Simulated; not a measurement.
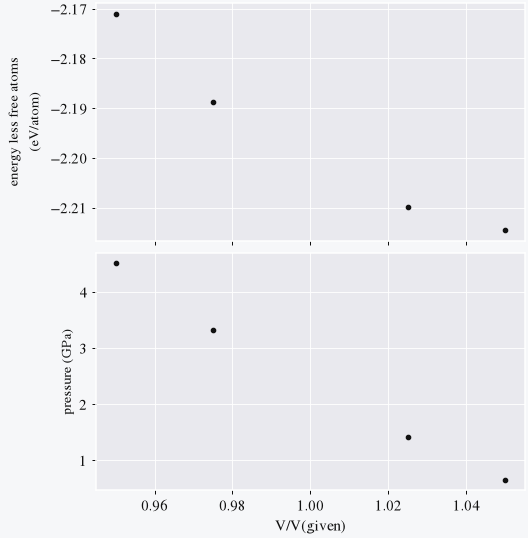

Plotted: energy less free atoms and pressure against V/V(given) for Tl, space group Im-3m (No. 229).

Cell as given: a = 3.362 Å, b = 3.362 Å, c = 3.362 Å, α = 109.47°, β = 109.47°, γ = 109.47°; 1 atom.

Calculation: periodic Kohn-Sham DFT of a crystal at fixed atoms, scaled to the stated factor times the given cell; pressure positive in compression, energy less spherical unpolarised free atoms. Level: PBE, no spin-orbit coupling.

- method: all-electron LAPW
- relativity: scalar
- k mesh: 13×13×13
- occupations: Fermi–Dirac
- smearing width: 0.05 eV
- basis error target: 0.25 (meV/atom)
- nucleus: Gaussian

V(given) is 29.25 Å³/atom.

The point at V/V(given) 1.000 is left out of the plot. What does the calculation give there?

| V/V(given) | energy less free atoms (eV/atom) | pressure (GPa) |
| --- | --- | --- |
| 1.000 | −2.2015 | 2.290 |

Note: no spin-orbit coupling on heavy atoms; the volumes run don't bracket the minimum of the energy, so any equilibrium value is extrapolated.

Time and hardware: 5 timed runs behind this took 9.4 to 12 s of wall time each (median 10 s), on one thread (processor not recorded). The program was a development build.
